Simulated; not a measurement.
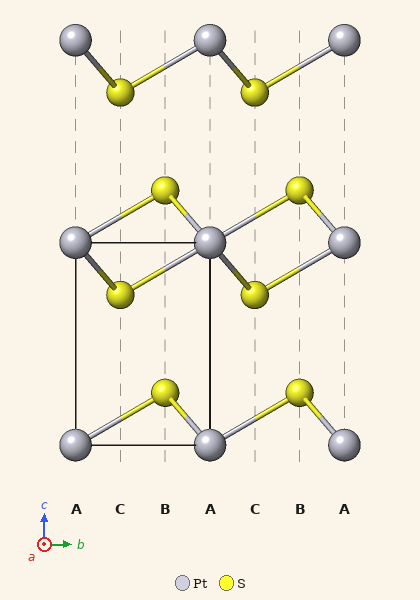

The picture looks along a close-packed row of the hexagonal mesh; c points upwards. The dashed lines mark the three columns A (0, 0), B (1/3, 2/3) and C (2/3, 1/3). The sequence starts with the first layer at or above the cell's origin.

PtS2. Coordinates: the end point of a relaxation with DFT PBE+D3(BJ), scalar-relativistic, plane waves, PAW.

List the layers of one repeat.

Pt(A) – S(B) – S(C) (three layers in 4.67 Å).

How are the S layers alone stacked?

S layers alone: BC, the hexagonal close-packed type.

Which positions between or in the S layers do the other atoms fill?

Pt: one octahedral site (per hexagonal cell). One of the two gaps between S layers is empty, 2.26 Å wide.

Time and hardware: the PBE+D3(BJ) cell relaxation behind this (3 atoms in its input) needed 33 s of wall time on one thread of Arm Neoverse V1, with a peak memory of 0.36 GiB. The host was shared, and the program was a development build.
